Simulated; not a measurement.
**Run report: Ir₁₆O, geometry relaxation (part 3 of 3)**

Continued. System: Ir₁₆O (slab, 17 atoms in the cell). Method: DFT PBE, scalar-relativistic, plane waves, PAW, no spin polarisation; cutoff 420 eV, 6×6×1 k-mesh, Gaussian smearing of 0.1 eV. The structure derives from an entry of the Crystallography Open Database. The input holds or restrains some coordinates.

Geometry of the input (Å; fractional positions):
```
5.4739  0.0000  0.0000
-2.7370  4.7406  0.0000
0.0000  0.0000  25.7042
Ir 0.3333  0.1667  0.3307
Ir 0.3333  0.6667  0.3307
Ir 0.8333  0.1667  0.3307
Ir 0.8333  0.6667  0.3307
Ir 0.6667  0.3333  0.4176
Ir 0.6667  0.8333  0.4176
Ir 0.1667  0.3333  0.4176
Ir 0.1667  0.8333  0.4176
Ir 0.0000  0.5000  0.5031
Ir 0.0000  0.0000  0.5031
Ir 0.5000  0.5000  0.5031
Ir 0.5000  0.0000  0.5031
Ir 0.3333  0.6667  0.5884
Ir 0.3333  0.1667  0.5884
Ir 0.8333  0.6667  0.5884
Ir 0.8333  0.1667  0.5884
O  0.1667  0.3333  0.6406
```

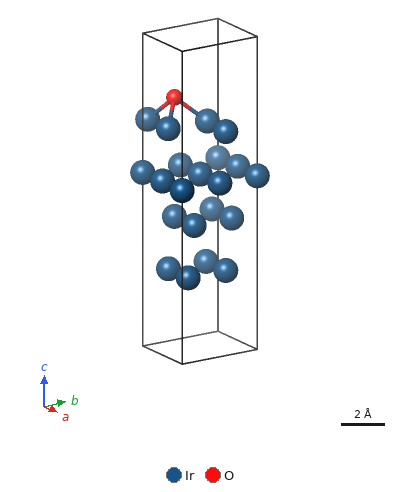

Figure 1. The geometry at step 4 of the log (ball-and-stick view of the cell of the calculation, with the vacuum cut short, seen slightly off an axis).

Log, continued:
```
  k-point 1: bands = ["-87.6682", "-87.6372", "-87.6353", "-87.5909", "-87.5729", "-87.5608", "-87.5596", "-87.4475", "-87.4057", "-87.3749", "-87.3734", "-87.0506", "-86.9950", "-86.9739", "-86.9723", "-86.8616", "-44.8550", "-44.8144", "-44.8119", "-44.8009", "-44.7684", "-44.7475", "-44.7384", "-44.7333", "-44.5551", "-44.5472", "-44.4902", "-44.4729", "-44.4702", "-44.4381", "-44.4282", "-44.4048", "-44.4012", "-44.3852", "-44.3676", "-44.3014", "-44.2957", "-44.2817", "-44.2623", "-44.2596",
      "-44.2422", "-44.2330", "-44.2220", "-44.1608", "-44.1536", "-44.1466", "-44.1212", "-44.1184", "-44.0639", "-44.0514", "-43.9801", "-43.9739", "-43.8073", "-43.8018", "-43.7957", "-43.7755", "-43.7248", "-43.7087", "-43.7015", "-43.6989", "-43.6925", "-43.6816", "-43.6550", "-43.6401", "-14.4420", "-4.8378", "-3.3436", "-2.4281", "-2.2461", "-2.1400", "-2.1283", "-2.1111", "-2.0376", "-1.9764", "-1.9538", "-1.6837", "-1.6018", "-1.5278", "-1.4120", "-1.3687",
      "-1.3681", "-0.9372", "-0.7960", "-0.7901", "-0.4247", "-0.3677", "-0.1696", "0.0426", "0.0427", "0.7792", "0.8744", "0.8896", "1.0485", "1.2178", "1.2965", "1.3377", "1.4378", "1.4544", "1.5400", "1.6992", "1.7745", "1.7968", "1.8077", "1.9014", "1.9143", "1.9936", "2.1020", "2.1328", "2.2577", "2.3295", "2.4643", "2.5425", "2.5573", "2.6698", "2.7218", "2.9890", "3.2427", "3.4744", "3.5359", "3.7997",
      "3.8601", "4.0141", "4.2261", "4.3119", "4.3667", "4.3841", "4.4823", "4.5095", "4.5576", "4.5917", "4.8865", "4.9720", "4.9925", "5.3276", "5.4090", "5.4094", "5.4904", "5.5890", "5.6649", "5.6720", "5.7654", "5.7830", "5.8373", "6.0122", "6.0633", "6.0666", "6.1593", "6.2010", "6.2973", "6.2997", "6.4201", "6.4844", "6.6039", "6.7692", "7.3379", "7.4729", "7.5729", "7.9045", "8.1590", "8.3481",
      "8.8190", "9.3595", "9.9903", "10.1839", "10.5906", "10.6614", "11.0468"]
  k-point 2: bands = ["-87.6619", "-87.6425", "-87.6353", "-87.5877", "-87.5737", "-87.5636", "-87.5596", "-87.4480", "-87.4022", "-87.3783", "-87.3734", "-87.0485", "-86.9931", "-86.9779", "-86.9723", "-86.8618", "-44.8049", "-44.7731", "-44.7621", "-44.7415", "-44.7177", "-44.6985", "-44.6982", "-44.6805", "-44.5452", "-44.5442", "-44.5179", "-44.4859", "-44.4760", "-44.4525", "-44.4387", "-44.4245", "-44.4022", "-44.3797", "-44.3514", "-44.3408", "-44.3383", "-44.3187", "-44.2874", "-44.2811",
      "-44.2533", "-44.2365", "-44.2250", "-44.2122", "-44.1425", "-44.1198", "-44.0947", "-44.0855", "-44.0480", "-44.0417", "-43.9920", "-43.9726", "-43.8601", "-43.8477", "-43.7941", "-43.7795", "-43.7546", "-43.7535", "-43.7206", "-43.7034", "-43.7029", "-43.6988", "-43.6770", "-43.6394", "-14.4205", "-4.1315", "-2.7753", "-2.4793", "-2.1057", "-1.8112", "-1.6577", "-1.6110", "-1.5296", "-1.5097", "-1.4775", "-1.3594", "-1.1892", "-1.1136", "-1.0139", "-0.9036",
      "-0.8584", "-0.7377", "-0.4377", "-0.3627", "-0.2088", "0.0231", "0.0977", "0.1828", "0.1843", "0.4027", "0.5784", "0.5875", "0.7751", "0.8938", "0.9313", "1.1132", "1.2320", "1.2838", "1.4221", "1.6033", "1.6120", "1.6529", "1.7683", "1.8263", "1.9287", "1.9510", "2.0431", "2.1322", "2.1359", "2.2228", "2.2657", "2.3404", "2.3824", "2.5361", "2.7686", "2.9158", "3.0522", "3.0726", "3.1493", "3.2078",
      "3.2301", "3.3260", "3.3418", "3.4542", "3.5626", "3.5694", "3.7990", "4.0425", "4.1089", "4.2181", "4.3785", "4.4895", "4.5061", "4.5889", "4.6256", "4.6669", "4.7290", "4.8544", "4.9341", "5.1770", "5.2654", "5.3444", "5.3818", "5.4936", "5.5064", "5.7881", "5.9245", "6.0057", "6.0980", "6.3110", "6.3124", "6.5776", "6.5777", "7.3383", "7.5835", "7.9470", "8.0438", "8.4939", "8.6865", "8.9430",
      "9.2787", "9.7140", "10.1242", "11.2056", "11.2936", "11.4520", "11.5451"]
  k-point 6: bands = ["-87.6515", "-87.6505", "-87.6370", "-87.5850", "-87.5735", "-87.5661", "-87.5603", "-87.4483", "-87.3988", "-87.3816", "-87.3736", "-87.0469", "-86.9868", "-86.9868", "-86.9713", "-86.8619", "-44.7509", "-44.7178", "-44.6999", "-44.6997", "-44.6626", "-44.6526", "-44.6481", "-44.5996", "-44.5911", "-44.5891", "-44.5555", "-44.5253", "-44.4997", "-44.4732", "-44.4634", "-44.4028", "-44.4006", "-44.3924", "-44.3639", "-44.3502", "-44.3436", "-44.3406", "-44.3214", "-44.2766",
      "-44.2677", "-44.2392", "-44.2332", "-44.2036", "-44.1879", "-44.1292", "-44.0430", "-44.0357", "-44.0212", "-43.9990", "-43.9779", "-43.9567", "-43.9538", "-43.9532", "-43.7909", "-43.7693", "-43.7691", "-43.7488", "-43.7459", "-43.7372", "-43.7135", "-43.7115", "-43.6952", "-43.6389", "-14.4045", "-2.8056", "-2.5781", "-2.5428", "-1.9920", "-1.6174", "-1.5247", "-1.1347", "-1.0689", "-0.9412", "-0.6859", "-0.6849", "-0.6651", "-0.6025", "-0.5384", "-0.4199",
      "-0.4076", "-0.3069", "-0.2765", "-0.0783", "-0.0602", "-0.0063", "0.0367", "0.0738", "0.2466", "0.3256", "0.3581", "0.4670", "0.4690", "0.5354", "0.6420", "0.6623", "0.9357", "0.9954", "1.0555", "1.1615", "1.2601", "1.3355", "1.3637", "1.3868", "1.3988", "1.4343", "1.6203", "1.6314", "1.6842", "1.7370", "2.2766", "2.3458", "2.3772", "2.5096", "2.5292", "2.5532", "2.6603", "2.8100", "2.9939", "3.1477",
      "3.1790", "3.2386", "3.3678", "3.4786", "3.4982", "3.5779", "3.6063", "3.8902", "3.9170", "3.9399", "3.9516", "4.3267", "4.4129", "4.4553", "4.5622", "4.7786", "4.8660", "4.9570", "4.9617", "5.0355", "5.1894", "5.2506", "5.3481", "5.3543", "5.3923", "5.4338", "5.5012", "5.5172", "5.6252", "5.6291", "5.6391", "6.0160", "6.0967", "6.4601", "6.8826", "7.1911", "7.8682", "8.7463", "9.1586", "9.2887",
      "10.7435", "10.8065", "10.8301", "11.0994", "11.2685", "11.5269", "11.9211"]
--- Relaxed structure (7 steps of the walk, 7 accepted, 0 SCFs on fresh bases) ---
  F+E_penalty+E_count = -191524.32949969 eV   max|allowed force component| = 7.992e-3 eV/Å
  atoms:
    - { symbol: Ir, position: [0.3333333333333333, 0.16666666666666666, 0.3306854967999999] }
    - { symbol: Ir, position: [0.3333333333333333, 0.6666666666666665, 0.3306854967999999] }
    - { symbol: Ir, position: [0.8333333333333334, 0.16666666666666666, 0.3306854967999999] }
    - { symbol: Ir, position: [0.8333333333333335, 0.6666666666666666, 0.3306854967999999] }
    - { symbol: Ir, position: [0.6666666666666667, 0.3333333333333333, 0.4176257147999999] }
    - { symbol: Ir, position: [0.6666666666666667, 0.8333333333333333, 0.4176257147999999] }
    - { symbol: Ir, position: [0.16666666666666669, 0.33333333333333337, 0.4176257147999999] }
    - { symbol: Ir, position: [0.16666666666666674, 0.8333333333333333, 0.4176257147999999] }
    - { symbol: Ir, position: [-0.0004502695827328096, 0.5004502695827329, 0.5026204602332595] }
    - { symbol: Ir, position: [-0.0004502695827329041, -0.0009005391654658517, 0.5026204602332595] }
    - { symbol: Ir, position: [0.5009005391654657, 0.5004502695827329, 0.5026204602332595] }
    - { symbol: Ir, position: [0.5, -2.6122894697442645e-17, 0.5034203134202945] }
    - { symbol: Ir, position: [0.34074178213796563, 0.6814835642759312, 0.5909482150919328] }
    - { symbol: Ir, position: [0.34074178213796563, 0.1592582178620344, 0.5909482150919328] }
    - { symbol: Ir, position: [0.8333333333333335, 0.6666666666666666, 0.587889708954695] }
    - { symbol: Ir, position: [0.818516435724069, 0.1592582178620344, 0.5909482150919328] }
    - { symbol: O, position: [0.16666666666666669, 0.33333333333333337, 0.6378986825460138] }
```

Trajectory as extended XYZ (Å, eV, eV/Å), 7 frames, from step=1 to step=7:
```
17
Lattice="5.4739 0.0000 0.0000 -2.7370 4.7406 0.0000 0.0000 0.0000 25.7042" Properties=species:S:1:pos:R:3:forces:R:3 step=1 energy=-191524.21336
Ir    1.3685    0.7901    8.5000    0.0253  -0.0146   0.3718
Ir    0.0000    3.1604    8.5000    0.0000   0.0292   0.3718
Ir    4.1055    0.7901    8.5000   -0.0253  -0.0146   0.3718
Ir    2.7370    3.1604    8.5000    0.0000   0.0000   0.4896
Ir    2.7370    1.5802   10.7347    0.0000   0.0128  -0.5535
Ir    1.3685    3.9505   10.7347    0.0111  -0.0064  -0.5535
Ir    0.0000    1.5802   10.7347    0.0000   0.0000  -0.2384
Ir   -1.3685    3.9505   10.7347   -0.0111  -0.0064  -0.5535
Ir   -1.3685    2.3703   12.9321   -0.1362   0.0786  -0.3876
Ir    0.0000    0.0000   12.9321    0.0000  -0.1573  -0.3876
Ir    1.3685    2.3703   12.9321    0.1362   0.0786  -0.3876
Ir    2.7370    0.0000   12.9321    0.0000   0.0000   0.2681
Ir    0.0000    3.1604   15.1248    0.0000   0.4848   0.5081
Ir    1.3685    0.7901   15.1248    0.4199  -0.2424   0.5081
Ir    2.7370    3.1604   15.1248    0.0000   0.0000  -0.1280
Ir    4.1055    0.7901   15.1248   -0.4199  -0.2424   0.5081
O     0.0000    1.5802   16.4648    0.0000   0.0000  -0.2066
17
Lattice="5.4739 0.0000 0.0000 -2.7370 4.7406 0.0000 0.0000 0.0000 25.7042" Properties=species:S:1:pos:R:3:forces:R:3 step=2 energy=-191524.27208
Ir    1.3685    0.7901    8.5000    0.0445  -0.0257   0.3917
Ir    0.0000    3.1604    8.5000    0.0000   0.0514   0.3917
Ir    4.1055    0.7901    8.5000   -0.0445  -0.0257   0.3917
Ir    2.7370    3.1604    8.5000    0.0000   0.0000   0.5502
Ir    2.7370    1.5802   10.7347    0.0000  -0.1344  -0.2850
Ir    1.3685    3.9505   10.7347   -0.1164   0.0672  -0.2850
Ir    0.0000    1.5802   10.7347    0.0000   0.0000  -0.1838
Ir   -1.3685    3.9505   10.7347    0.1164   0.0672  -0.2850
Ir   -1.3717    2.3721   12.9295    0.0420  -0.0243   0.1229
Ir    0.0000   -0.0037   12.9295    0.0000   0.0485   0.1229
Ir    1.3717    2.3721   12.9295   -0.0420  -0.0243   0.1229
Ir    2.7370    0.0000   12.9971    0.0000   0.0000  -0.1408
Ir    0.0000    3.1919   15.2306    0.0000   0.1853  -0.1405
Ir    1.3957    0.7744   15.2306    0.1605  -0.0927  -0.1405
Ir    2.7370    3.1604   15.1219    0.0000   0.0000   0.0503
Ir    4.0782    0.7744   15.2306   -0.1605  -0.0927  -0.1405
O     0.0000    1.5802   16.5301    0.0000   0.0000  -0.5426
17
Lattice="5.4739 0.0000 0.0000 -2.7370 4.7406 0.0000 0.0000 0.0000 25.7042" Properties=species:S:1:pos:R:3:forces:R:3 step=3 energy=-191524.31340
Ir    1.3685    0.7901    8.5000    0.0364  -0.0210   0.3769
Ir    0.0000    3.1604    8.5000    0.0000   0.0420   0.3769
Ir    4.1055    0.7901    8.5000   -0.0364  -0.0210   0.3769
Ir    2.7370    3.1604    8.5000    0.0000   0.0000   0.5217
Ir    2.7370    1.5802   10.7347    0.0000  -0.1023  -0.4108
Ir    1.3685    3.9505   10.7347   -0.0886   0.0512  -0.4108
Ir    0.0000    1.5802   10.7347    0.0000   0.0000  -0.2526
Ir   -1.3685    3.9505   10.7347    0.0886   0.0512  -0.4108
Ir   -1.3718    2.3722   12.9219    0.0164  -0.0095   0.0268
Ir    0.0000   -0.0038   12.9219    0.0000   0.0190   0.0268
Ir    1.3718    2.3722   12.9219   -0.0164  -0.0095   0.0268
Ir    2.7370    0.0000   12.9701    0.0000   0.0000  -0.2101
Ir    0.0000    3.2040   15.1924    0.0000   0.1250   0.0500
Ir    1.4062    0.7683   15.1924    0.1083  -0.0625   0.0500
Ir    2.7370    3.1604   15.1106    0.0000   0.0000   0.0636
Ir    4.0677    0.7683   15.1924   -0.1083  -0.0625   0.0500
O     0.0000    1.5802   16.4598    0.0000   0.0000  -0.2526
17
Lattice="5.4739 0.0000 0.0000 -2.7370 4.7406 0.0000 0.0000 0.0000 25.7042" Properties=species:S:1:pos:R:3:forces:R:3 step=4 energy=-191524.32801
Ir    1.3685    0.7901    8.5000    0.0272  -0.0157   0.3809
Ir    0.0000    3.1604    8.5000    0.0000   0.0314   0.3809
Ir    4.1055    0.7901    8.5000   -0.0272  -0.0157   0.3809
Ir    2.7370    3.1604    8.5000    0.0000   0.0000   0.4964
Ir    2.7370    1.5802   10.7347    0.0000  -0.0564  -0.4609
Ir    1.3685    3.9505   10.7347   -0.0489   0.0282  -0.4609
Ir    0.0000    1.5802   10.7347    0.0000   0.0000  -0.2279
Ir   -1.3685    3.9505   10.7347    0.0489   0.0282  -0.4609
Ir   -1.3736    2.3732   12.9211    0.0285  -0.0165  -0.0075
Ir    0.0000   -0.0059   12.9211    0.0000   0.0329  -0.0075
Ir    1.3736    2.3732   12.9211   -0.0285  -0.0165  -0.0075
Ir    2.7370    0.0000   12.9442    0.0000   0.0000  -0.0704
Ir    0.0000    3.2267   15.1851    0.0000  -0.0373   0.0828
Ir    1.4259    0.7569   15.1851   -0.0323   0.0187   0.0828
Ir    2.7370    3.1604   15.1189    0.0000   0.0000  -0.0705
Ir    4.0480    0.7569   15.1851    0.0323   0.0187   0.0828
O     0.0000    1.5802   16.4080    0.0000   0.0000  -0.1138
17
Lattice="5.4739 0.0000 0.0000 -2.7370 4.7406 0.0000 0.0000 0.0000 25.7042" Properties=species:S:1:pos:R:3:forces:R:3 step=5 energy=-191524.32859
Ir    1.3685    0.7901    8.5000    0.0294  -0.0170   0.3800
Ir    0.0000    3.1604    8.5000    0.0000   0.0340   0.3800
Ir    4.1055    0.7901    8.5000   -0.0294  -0.0170   0.3800
Ir    2.7370    3.1604    8.5000    0.0000   0.0000   0.4970
Ir    2.7370    1.5802   10.7347    0.0000  -0.0584  -0.4532
Ir    1.3685    3.9505   10.7347   -0.0506   0.0292  -0.4532
Ir    0.0000    1.5802   10.7347    0.0000   0.0000  -0.2573
Ir   -1.3685    3.9505   10.7347    0.0506   0.0292  -0.4532
Ir   -1.3715    2.3720   12.9201   -0.0137   0.0079  -0.0058
Ir    0.0000   -0.0034   12.9201    0.0000  -0.0159  -0.0058
Ir    1.3715    2.3720   12.9201    0.0137   0.0079  -0.0058
Ir    2.7370    0.0000   12.9436    0.0000   0.0000  -0.0187
Ir    0.0000    3.2255   15.1910    0.0000   0.1128  -0.0395
Ir    1.4249    0.7576   15.1910    0.0977  -0.0564  -0.0395
Ir    2.7370    3.1604   15.1107    0.0000   0.0000   0.0222
Ir    4.0491    0.7576   15.1910   -0.0977  -0.0564  -0.0395
O     0.0000    1.5802   16.3976    0.0000   0.0000   0.1122
17
Lattice="5.4739 0.0000 0.0000 -2.7370 4.7406 0.0000 0.0000 0.0000 25.7042" Properties=species:S:1:pos:R:3:forces:R:3 step=6 energy=-191524.32950
Ir    1.3685    0.7901    8.5000    0.0275  -0.0159   0.3799
Ir    0.0000    3.1604    8.5000    0.0000   0.0318   0.3799
Ir    4.1055    0.7901    8.5000   -0.0275  -0.0159   0.3799
Ir    2.7370    3.1604    8.5000    0.0000   0.0000   0.4925
Ir    2.7370    1.5802   10.7347    0.0000  -0.0532  -0.4652
Ir    1.3685    3.9505   10.7347   -0.0461   0.0266  -0.4652
Ir    0.0000    1.5802   10.7347    0.0000   0.0000  -0.2542
Ir   -1.3685    3.9505   10.7347    0.0461   0.0266  -0.4652
Ir   -1.3722    2.3724   12.9194    0.0017  -0.0010   0.0024
Ir    0.0000   -0.0043   12.9194    0.0000   0.0020   0.0024
Ir    1.3722    2.3724   12.9194   -0.0017  -0.0010   0.0024
Ir    2.7370    0.0000   12.9400    0.0000   0.0000  -0.0018
Ir    0.0000    3.2306   15.1898    0.0000  -0.0058   0.0014
Ir    1.4293    0.7550   15.1898   -0.0050   0.0029   0.0014
Ir    2.7370    3.1604   15.1112    0.0000   0.0000   0.0080
Ir    4.0446    0.7550   15.1898    0.0050   0.0029   0.0014
O     0.0000    1.5802   16.3967    0.0000   0.0000  -0.0001
17
Lattice="5.4739 0.0000 0.0000 -2.7370 4.7406 0.0000 0.0000 0.0000 25.7042" Properties=species:S:1:pos:R:3:forces:R:3 step=7 energy=-191524.32950
Ir    1.3685    0.7901    8.5000    0.0276  -0.0159   0.3800
Ir    0.0000    3.1604    8.5000    0.0000   0.0318   0.3800
Ir    4.1055    0.7901    8.5000   -0.0276  -0.0159   0.3800
Ir    2.7370    3.1604    8.5000    0.0000   0.0000   0.4925
Ir    2.7370    1.5802   10.7347    0.0000  -0.0533  -0.4653
Ir    1.3685    3.9505   10.7347   -0.0462   0.0267  -0.4653
Ir    0.0000    1.5802   10.7347    0.0000   0.0000  -0.2542
Ir   -1.3685    3.9505   10.7347    0.0462   0.0267  -0.4653
Ir   -1.3722    2.3724   12.9194    0.0018  -0.0010   0.0023
Ir    0.0000   -0.0043   12.9194    0.0000   0.0021   0.0023
Ir    1.3722    2.3724   12.9194   -0.0018  -0.0010   0.0023
Ir    2.7370    0.0000   12.9400    0.0000   0.0000  -0.0017
Ir    0.0000    3.2306   15.1898    0.0000  -0.0056   0.0014
Ir    1.4293    0.7550   15.1898   -0.0049   0.0028   0.0014
Ir    2.7370    3.1604   15.1112    0.0000   0.0000   0.0080
Ir    4.0446    0.7550   15.1898    0.0049   0.0028   0.0014
O     0.0000    1.5802   16.3967    0.0000   0.0000   0.0000
```

Key numbers:

| quantity | value |
| --- | --- |
| outcome | converged under the restraints of the input |
| electrons treated | 278 |
| free energy | −191524.3295 eV |
| work function, top face | 5.61 eV |
| work function, bottom face | 5.48 eV |
| Fermi energy | 5.221 eV |
| gap on the k-point mesh | none (metallic) |
| final volume | 667.01 Å³ |
| work function (upper face) | 5.61 eV |
| largest force (length of the vector) at the end, held atoms and coordinates included | 0.493 eV/Å |
| hardware | 4 threads of AMD EPYC (Zen 3), 64 GiB of memory available, shared host |
| wall time | 2.1 min (CPU time 7.8 min) |
| peak memory | 2.5 GiB |

The program warns: the exchange-correlation potential is rough where the density is thin. Spin–orbit coupling is left out, which matters for Ir.
